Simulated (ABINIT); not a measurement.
# Phonon calculation of NbIr (part 1 of 2)

The run: phonon calculation of NbIr (2 atoms in the cell). Method and program: Kohn-Sham DFT of a periodic cell, PBE, JTH PAW PBE v2.0, no spin polarisation (ABINIT 10.8.3).

The structure derives from an entry of the Crystallography Open Database.

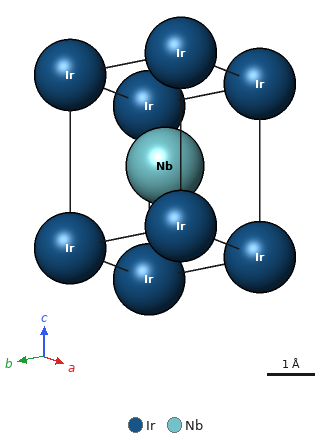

Figure 1. The structure as given in the input (spheres-only view of the cell of the calculation, seen at an oblique angle).

## Input
```
ndtset 2

pp_dirpath "./"
pseudos "Ir.GGA_PBE-JTH.xml, Nb.GGA_PBE-JTH.xml"

acell 2.89371128 2.89371128 3.84092613 Angstrom
rprim
     1.0000000000     0.0000000000     0.0000000000
     0.0000000000     1.0000000000     0.0000000000
     0.0000000000     0.0000000000     1.0000000000
ntypat 2
znucl 77 41
natom 2
typat 1 2
chkprim 0
chksymtnons 0
tolsym 1.0e-6
xred
            0.0            0.0            0.0
            1/2            1/2            1/2

ecut 16.0
pawecutdg 32.0
pawxcdev 0
ecutsm 0.5

ngkpt 12 12 8
nshiftk 1
shiftk 0.0 0.0 0.0

ixc 11

nband 22
occopt 3
tsmear 0.00367493

nstep 80

prteig 0
prtebands 0
prtwf 0
prtden 0
prtpot 0

kptopt1 1
tolvrs1 1.0e-11
prtwf1 1
tolwfr1 1.0e-14
nbdbuf1 4
nline1 6

rfphon2 1
rfatpol2 1 2
rfdir2 1 1 1
getwfk2 1
kptopt2 2
nqpt2 1
qpt2 0.0 0.0 0.0
tolvrs2 1.0e-8
```

## File mrgddb.in
```
merged_DDB
NbIr
2
runo_DS1_DDB
runo_DS2_DDB
```

## File anaddb.abi
```
ddb_filepath "merged_DDB"
output_file "anaddb.abo"
outdata_prefix "ana"
asr 1
chneut 0
dipdip 0
dieflag 0
enunit 0
eivec 1
nph1l 1
qph1l 0.0 0.0 0.0 1.0
```

Hardware: 1 thread of Intel Xeon (Sapphire Rapids), 64 GiB of memory available, shared host.

Launch command:
```bash
abinit run.abi > log 2>&1
mrgddb < mrgddb.in > mrgddb.log 2>&1
anaddb anaddb.abi > anaddb.log 2>&1
```

## The program's output
```
.Version 10.8.3 of ABINIT
 DATASET    1 : space group P4/m m m (#123); Bravais tP (primitive tetrag.)
================================================================================
 Values of the parameters that define the memory need for DATASET  1.
     intxc =       0    ionmov =       0      iscf =      17    lmnmax =      18
     lnmax =       6     mgfft =      30  mpssoang =       3    mqgrid =    3001
     natom =       2  nloc_mem =       2    nspden =       1   nspinor =       1
    nsppol =       1      nsym =      16    n1xccc =       1    ntypat =       2
    occopt =       3   xclevel =       2
       mpw =         682          nfft =       12000          nkpt =         140
 PAW method is used; the additional fine FFT grid is defined by:
   mgfftf=        40    nfftf =     36000
================================================================================
================================================================================

 DATASET    2 : space group P4/m m m (#123); Bravais tP (primitive tetrag.)
================================================================================
 Values of the parameters that define the memory need for DATASET  2 (RF).
     intxc =       0      iscf =       7    lmnmax =      18     lnmax =       6
     mgfft =      30  mpssoang =       3    mqgrid =    3001     natom =       2
  nloc_mem =       2    nspden =       1   nspinor =       1    nsppol =       1
      nsym =      16    n1xccc =       1    ntypat =       2    occopt =       3
   xclevel =       2
      nfft =       12000          nkpt =         580
================================================================================
================================================================================

--------------------------------------------------------------------------------
------------- Echo of variables that govern the present computation ------------
--------------------------------------------------------------------------------
 -outvars: echo values of preprocessed input variables --------
            acell      5.4683218067E+00  5.4683218067E+00  7.2582984555E+00 Bohr
              amu      1.92220000E+02  9.29063800E+01
          chkprim           0
      chksymtnons           0
             ecut      1.60000000E+01 Hartree
           ecutsm      5.00000000E-01 Hartree
           getwfk1          0
           getwfk2          1
             iscf1         17
             iscf2          7
                       outvar_i_n : Printing only first  50 k-points.
              ixc          11
           jdtset        1    2
                       outvar_i_n : Printing only first  50 k-points.
           kptopt1          1
           kptopt2          2
         kptrlatt       12    0    0      0   12    0      0    0    8
          kptrlen      5.80663876E+01
            natom           2
            nband1         22
            nband2         22
           nbdbuf1          4
           nbdbuf2          2
           ndtset           2
            ngfft          20      20      30
          ngfftdg          30      30      40
             nkpt1        140
             nkpt2        580
            nline1          6
            nline2          4
             nqpt1          0
             nqpt2          1
            nstep          80
             nsym          16
           ntypat           2
                       prtocc : prtvol=0, do not print more k-points.
                       prtocc : prtvol=0, do not print more k-points.
           occopt           3
        optdriver1          0
        optdriver2          1
        pawecutdg      3.20000000E+01 Hartree
         pawxcdev           0
           prtden           0
        prtebands           0
           prteig           0
            prtwf1          1
            prtwf2          0
           rfphon1          0
           rfphon2          1
          spgroup         123
           tolsym      1.00000000E-06
           tolvrs1     1.00000000E-11
           tolvrs2     1.00000000E-08
           tolwfr1     1.00000000E-14
           tolwfr2     0.00000000E+00
           tsmear      3.67493000E-03 Hartree
            typat      1  2
           useylm           1
                       outvars : Printing only first  50 k-points.
           xangst      0.0000000000E+00  0.0000000000E+00  0.0000000000E+00
                       1.4468556400E+00  1.4468556400E+00  1.9204630650E+00
            xcart      0.0000000000E+00  0.0000000000E+00  0.0000000000E+00
                       2.7341609033E+00  2.7341609033E+00  3.6291492278E+00
             xred      0.0000000000E+00  0.0000000000E+00  0.0000000000E+00
                       5.0000000000E-01  5.0000000000E-01  5.0000000000E-01
            znucl       77.00000   41.00000

================================================================================

 chkinp: Checking input parameters for consistency, jdtset=   1.

 chkinp: Checking input parameters for consistency, jdtset=   2.

================================================================================
== DATASET  1 ==================================================================

--- !DatasetInfo
iteration_state: {dtset: 1, }
dimensions: {natom: 2, nkpt: 140, mband: 22, nsppol: 1, nspinor: 1, nspden: 1, mpw: 682, }
cutoff_energies: {ecut:  16.0, pawecutdg:  32.0, }
electrons: {nelect:   2.80000000E+01, charge:   0.00000000E+00, occopt:   3.00000000E+00, tsmear:   3.67493000E-03, }
meta: {optdriver: 0, ionmov: 0, optcell: 0, iscf: 17, paral_kgb: 0, }
...

 Exchange-correlation functional for the present dataset will be:
  GGA: Perdew-Burke-Ernzerhof functional - ixc=11
  J.P.Perdew, K.Burke, M.Ernzerhof, PRL 77, 3865 (1996)

 Real(R)+Recip(G) space primitive vectors, cartesian coordinates (Bohr,Bohr^-1):
 R(1)=  5.4683218  0.0000000  0.0000000  G(1)=  0.1828715  0.0000000  0.0000000
 R(2)=  0.0000000  5.4683218  0.0000000  G(2)=  0.0000000  0.1828715  0.0000000
 R(3)=  0.0000000  0.0000000  7.2582985  G(3)=  0.0000000  0.0000000  0.1377733
 Unit cell volume ucvol=  2.1704158E+02 bohr^3
 Angles (23,13,12)=  9.00000000E+01  9.00000000E+01  9.00000000E+01 degrees

 Coarse grid specifications (used for wave-functions):

 getcut: wavevector=  0.0000  0.0000  0.0000  ngfft=  20  20  30
         ecut(hartree)=     16.000   => boxcut(ratio)=   2.03119

 Fine grid specifications (used for densities):

 getcut: wavevector=  0.0000  0.0000  0.0000  ngfft=  30  30  40
         ecut(hartree)=     32.000   => boxcut(ratio)=   2.15440

--- Pseudopotential description ------------------------------------------------
- pspini: atom type   1  psp file is ./Ir.GGA_PBE-JTH.xml
 Pseudopotential format is: paw10
 basis_size (lnmax)=  6 (lmn_size= 18), orbitals=   0   0   1   1   2   2
 Spheres core radius: rc_sph= 2.51065676
 Shapefunction is SIN type: shapef(r)=[sin(pi*r/rshp)/(pi*r/rshp)]**2
 Radius for shape functions =  2.20407242
 Compensation charge density is not taken into account in XC energy/potential

- pspini: atom type   2  psp file is ./Nb.GGA_PBE-JTH.xml
 Pseudopotential format is: paw10
 basis_size (lnmax)=  6 (lmn_size= 18), orbitals=   0   0   1   1   2   2
 Spheres core radius: rc_sph= 2.22094190
 Shapefunction is BESSEL type: shapef(r,l)=aa(1,l)*jl(q(1,l)*r)+aa(2,l)*jl(q(2,l)*r)
 Radius for shape functions =  1.90969629
 Compensation charge density is not taken into account in XC energy/potential

   1.42007389E+03                                ecore*ucvol(ha*bohr**3)
--------------------------------------------------------------------------------

================================================================================

--- !BeginCycle
iteration_state: {dtset: 1, }
solver: {iscf: 17, nstep: 80, nline: 6, wfoptalg: 10, }
tolerances: {tolwfr: 1.00E-14, tolvrs: 1.00E-11, }
...

     iter   Etot(hartree)      deltaE(h)  residm     nres2
 ETOT  1  -133.56306973072    -1.336E+02 2.086E+00 7.159E+00
 ETOT  2  -134.62528094108    -1.062E+00 2.520E-03 1.422E+00
 ETOT  3  -134.62253574957     2.745E-03 1.808E-03 1.746E+00
 ETOT  4  -134.61788948213     4.646E-03 8.362E-04 7.273E-02
 ETOT  5  -134.61821660152    -3.271E-04 1.446E-04 1.441E-02
 ETOT  6  -134.61820366714     1.293E-05 6.716E-06 6.213E-04
 ETOT  7  -134.61820432383    -6.567E-07 3.565E-07 9.687E-05
 ETOT  8  -134.61820436759    -4.377E-08 7.320E-07 4.882E-06
 ETOT  9  -134.61820436854    -9.495E-10 5.891E-09 1.076E-07
 ETOT 10  -134.61820436948    -9.338E-10 7.952E-11 1.525E-08
 ETOT 11  -134.61820436946     1.711E-11 4.927E-12 2.942E-10
 ETOT 12  -134.61820436946    -8.527E-13 1.213E-12 6.727E-11
 ETOT 13  -134.61820436946     9.948E-13 2.916E-14 2.057E-12
 ETOT 14  -134.61820436946     0.000E+00 1.000E-14 1.298E-13

 At SCF step   14  max residual=  1.00E-14 < tolwfr=  1.00E-14 AND nres2   =  1.30E-13 < tolvrs=  1.00E-11 =>converged.

 Cartesian components of stress tensor (hartree/bohr^3)
  sigma(1 1)=  5.62649203E-05  sigma(3 2)=  0.00000000E+00
  sigma(2 2)=  5.62649203E-05  sigma(3 1)=  0.00000000E+00
  sigma(3 3)= -1.02407510E-04  sigma(2 1)=  0.00000000E+00

--- !ResultsGS
iteration_state: {dtset: 1, }
comment   : Summary of ground state results
lattice_vectors:
- [  5.4683218,   0.0000000,   0.0000000, ]
- [  0.0000000,   5.4683218,   0.0000000, ]
- [  0.0000000,   0.0000000,   7.2582985, ]
lattice_lengths: [   5.46832,    5.46832,    7.25830, ]
lattice_angles: [ 90.000,  90.000,  90.000, ] # degrees, (23, 13, 12)
lattice_volume:   2.1704158E+02
convergence: {deltae:  0.000E+00, res2:  1.298E-13, residm:  1.000E-14, diffor: null, }
etotal    :  -1.34618204E+02
entropy   :   0.00000000E+00
fermie    :   5.31882072E-01
cartesian_stress_tensor: # hartree/bohr^3
- [  5.62649203E-05,   0.00000000E+00,   0.00000000E+00, ]
- [  0.00000000E+00,   5.62649203E-05,   0.00000000E+00, ]
- [  0.00000000E+00,   0.00000000E+00,  -1.02407510E-04, ]
pressure_GPa:  -9.9270E-02
xred      :
- [  0.0000E+00,   0.0000E+00,   0.0000E+00, Ir]
- [  5.0000E-01,   5.0000E-01,   5.0000E-01, Nb]
cartesian_forces: # hartree/bohr
- [ -0.00000000E+00,  -0.00000000E+00,  -0.00000000E+00, ]
- [ -0.00000000E+00,  -0.00000000E+00,  -0.00000000E+00, ]
force_length_stats: {min:   0.00000000E+00, max:   0.00000000E+00, mean:   0.00000000E+00, }
...

 Integrated electronic density in atomic spheres:
 ------------------------------------------------
 Atom  Sphere_radius  Integrated_density
    1        2.51066         13.58571513
    2        2.22094         10.12030418

================================================================================

 ----iterations are completed or convergence reached----

 Mean square residual over all n,k,spin=   44.255E-16; max=  99.997E-16
 reduced coordinates (array xred) for    2 atoms
       0.000000000000      0.000000000000      0.000000000000
       0.500000000000      0.500000000000      0.500000000000
 rms dE/dt=  0.0000E+00; max dE/dt=  0.0000E+00; dE/dt below (all hartree)
    1       0.000000000000      0.000000000000      0.000000000000
    2       0.000000000000      0.000000000000      0.000000000000

 cartesian coordinates (angstrom) at end:
    1      0.00000000000000     0.00000000000000     0.00000000000000
    2      1.44685564000000     1.44685564000000     1.92046306500000

 cartesian forces (hartree/bohr) at end:
    1     -0.00000000000000    -0.00000000000000    -0.00000000000000
    2     -0.00000000000000    -0.00000000000000    -0.00000000000000
 frms,max,avg= 0.0000000E+00 0.0000000E+00   0.000E+00  0.000E+00  0.000E+00 h/b

 cartesian forces (eV/Angstrom) at end:
    1     -0.00000000000000    -0.00000000000000    -0.00000000000000
    2     -0.00000000000000    -0.00000000000000    -0.00000000000000
 frms,max,avg= 0.0000000E+00 0.0000000E+00   0.000E+00  0.000E+00  0.000E+00 e/A
 length scales=  5.468321806650  5.468321806650  7.258298455543 bohr
              =  2.893711280000  2.893711280000  3.840926130000 angstroms
 Fermi (or HOMO) energy (hartree) =   0.53188   Average Vxc (hartree)=  -0.47066
 Eigenvalues (hartree) for nkpt= 140  k points:
 kpt#   1, nband= 22, wtk=  0.00087, kpt=  0.0000  0.0000  0.0000 (reduced coord)
  -1.48843   -1.26724   -1.26298   -1.26298   -0.60953   -0.59202   -0.59202    0.22268
   0.31937    0.33378    0.44723    0.44723    0.50175    0.51409    0.58810    0.67580
   0.68562    0.68861    0.68861    0.75663    0.93807    0.93807
      occupation numbers for kpt#   1
   2.00000    2.00000    2.00000    2.00000    2.00000    2.00000    2.00000    2.00000
   2.00000    2.00000    2.00000    2.00000    1.99945    1.98434    0.00000    0.00000
   0.00000    0.00000    0.00000    0.00000    0.00000    0.00000
 prteigrs : prtvol=0 or 1, do not print more k-points.

--- !EnergyTerms
iteration_state     : {dtset: 1, }
comment             : Components of total free energy in Hartree
kinetic             :  2.27422532189601E+01
hartree             :  1.75856861691259E+01
xc                  : -1.02372760207486E+01
Ewald energy        : -1.18990912207198E+02
psp_core            :  6.54286548149169E+00
local_psp           : -7.41631702173388E+01
PAW spherical_terms :  2.19044022136934E+01
internal            : -1.34616151362015E+02
'-kT*entropy'       : -2.05298988978368E-03
total_energy        : -1.34618204351904E+02
total_energy_eV     : -3.66314795436007E+03
...

--- !EnergyTermsDC
iteration_state     : {dtset: 1, }
comment             : '"Double-counting" decomposition of free energy'
band_energy         : -8.35099316171476E+00
Ewald energy        : -1.18990912207198E+02
psp_core            :  6.54286548149169E+00
xc_dc               : -1.55951747923586E+01
PAW spherical_terms :  1.77806330020945E+00
internal            : -1.34616151379570E+02
'-kT*entropy'       : -2.05298988978368E-03
total_energy_dc     : -1.34618204369460E+02
total_energy_dc_eV  : -3.66314795483779E+03
...

--- !EnergyTermsWithPAWCore
iteration_state     : {dtset: 1, }
comment             : 'Components of total free energy, including PAW core contributions'
Total energy        : -2.16479145507539E+04
Total energy DC     : -2.16479145507715E+04
Total energy (eV)   : -5.89069764260557E+05
Total energy DC (eV): -5.89069764261034E+05
...

 Cartesian components of stress tensor (hartree/bohr^3)
  sigma(1 1)=  5.62649203E-05  sigma(3 2)=  0.00000000E+00
  sigma(2 2)=  5.62649203E-05  sigma(3 1)=  0.00000000E+00
  sigma(3 3)= -1.02407510E-04  sigma(2 1)=  0.00000000E+00

-Cartesian components of stress tensor (GPa)         [Pressure= -9.9270E-02 GPa]
- sigma(1 1)=  1.65537111E+00  sigma(3 2)=  0.00000000E+00
- sigma(2 2)=  1.65537111E+00  sigma(3 1)=  0.00000000E+00
- sigma(3 3)= -3.01293296E+00  sigma(2 1)=  0.00000000E+00

================================================================================
== DATASET  2 ==================================================================
```
